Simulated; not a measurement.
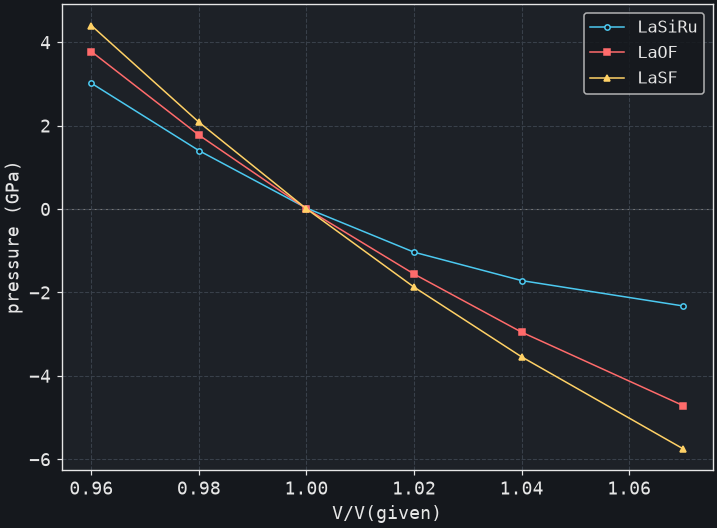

Method: plane-wave density functional theory, PAW datasets, Gaussian smearing 0.05 eV: equation of state, the given cell scaled in volume with shape and atoms relaxed at each volume (as far as symmetry leaves them free). Level: r2SCAN, no spin polarisation.

- PAW set: soft_2
- wave cutoff: 500 eV
- symmetry use: detected

Pressure against V/V(given), with one curve for each compound, for LaOF, LaSF and LaSiRu (all in space group P4/nmm (No. 129)).

Settings that differ: LaSiRu: k mesh 8×8×4; LaOF: k mesh 6×6×4; LaSF: k mesh 6×6×4; V(given) differs: LaSiRu 21.59 Å³/atom, LaOF 15.92 Å³/atom, LaSF 19.10 Å³/atom.

For LaSiRu, the pressure falls from 3.014 GPa at V/V(given) 0.96 to −2.327 GPa at 1.07, and changes sign near 1.00. For LaOF, the pressure falls from 3.773 GPa at V/V(given) 0.96 to −4.715 GPa at 1.07, and changes sign near 1.00. For LaSF, the pressure falls from 4.4 GPa at V/V(given) 0.96 to −5.8 GPa at 1.07, and changes sign near 1.00.

Note: no fit given, since scatter or the place of the minimum failed its tests (LaSiRu).

One of the inputs:
```
crystal:
  lattice:
    - [4.0079938533, 0.0, 0.0]
    - [0.0, 4.0079938533, 0.0]
    - [0.0, 0.0, 6.0647770817]
  atoms:
    - { symbol: La, position: [0.5, 0.0, 0.2079297477] }
    - { symbol: La, position: [0.0, 0.5, 0.7920702523] }
    - { symbol: O, position: [0.0, 0.0, 0.0] }
    - { symbol: O, position: [0.5, 0.5, 0.0] }
    - { symbol: F, position: [0.5, 0.0, 0.6145734344] }
    - { symbol: F, position: [0.0, 0.5, 0.3854265656] }
basis:
  ecutwfc: 500
  ecutrho_ratio: 4
kpoints:
  mp_grid: { grid: [6, 6, 4] }
hamiltonian:
  xc: r2scan
scf:
  occupations: { method: gaussian, width: 0.05 }
output:
  forces: true
  stress: true
  eigenvalues: true
relax:
  f_tol: 0.01
  max_steps: 40
  cell: { stress_tol: 0.1, fix: [volume] }
```

Launched with:
```bash
dft run input.yaml --threads 4 --pin off --max-ram 8192MiB --backend cpu --events-out ev --progress --plain --runs-dir out
```

Wall time of the runs with 6 atoms in the input, where recorded: r2SCAN single point (3 runs), 25 to 46 s each; r2SCAN fixed-volume relaxation (15 runs), 9.6 to 59 s each. They ran on 4 threads of Arm Neoverse V1 or Arm Neoverse V2. Each time covers all that its run computed. The hosts were shared with other jobs. The program was a development build.
